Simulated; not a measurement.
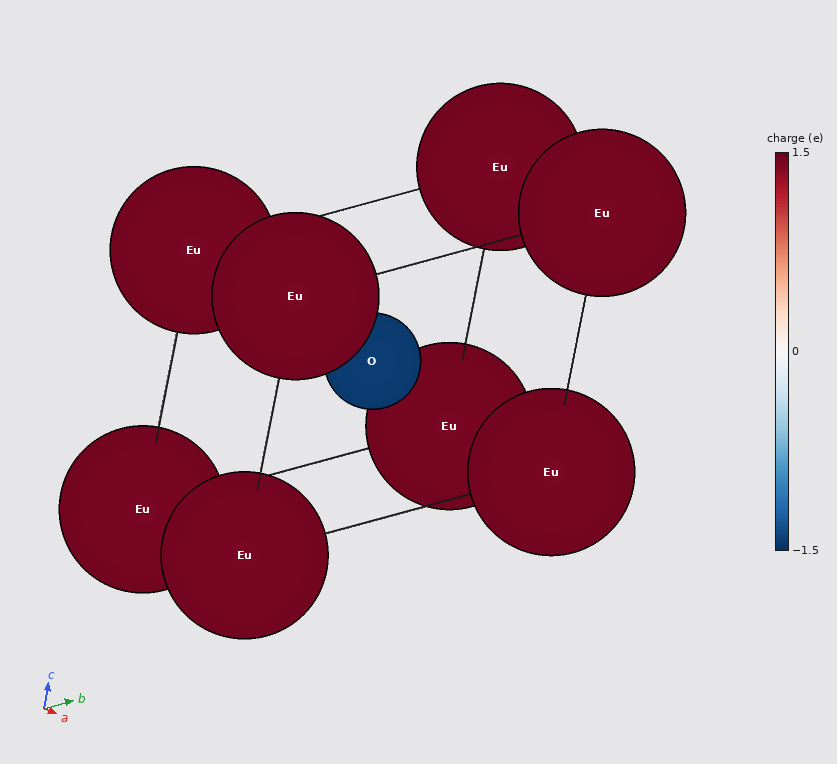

Structure drawing (spheres-only), viewed slightly off an axis. The parallelepiped is the simulation cell. The atoms of this EuO cell are coloured by their Bader charge.

Level of theory and settings: DFT, PAW plane waves, LDA, spin-orbit, a cutoff energy of 420 eV, an 8×8×8 sampling of the Brillouin zone, cold smearing of 0.051 eV, spinor wavefunctions. The state is ferromagnetic. The pressure of the cell is -16 GPa.

Q: Who donates electrons here and who accepts them?

A: Most positive: Eu; most negative: O. Charges: about Eu +1.4 e; O -1.4 e.

The geometry is that of a structure as deposited in the Crystallography Open Database, scaled to 104.4 % of the listed volume, without relaxation. It was the input of a calculation with the program.

At this level of theory the cell isn't at rest (stretched, at -16 GPa), so its distances can differ from those at equilibrium, the more so the softer the solid, and its magnetic state may change on relaxation.

Time and hardware: the run behind this (2 atoms in its input) needed 64 s on 2 threads (processor not recorded). The program was a development build.
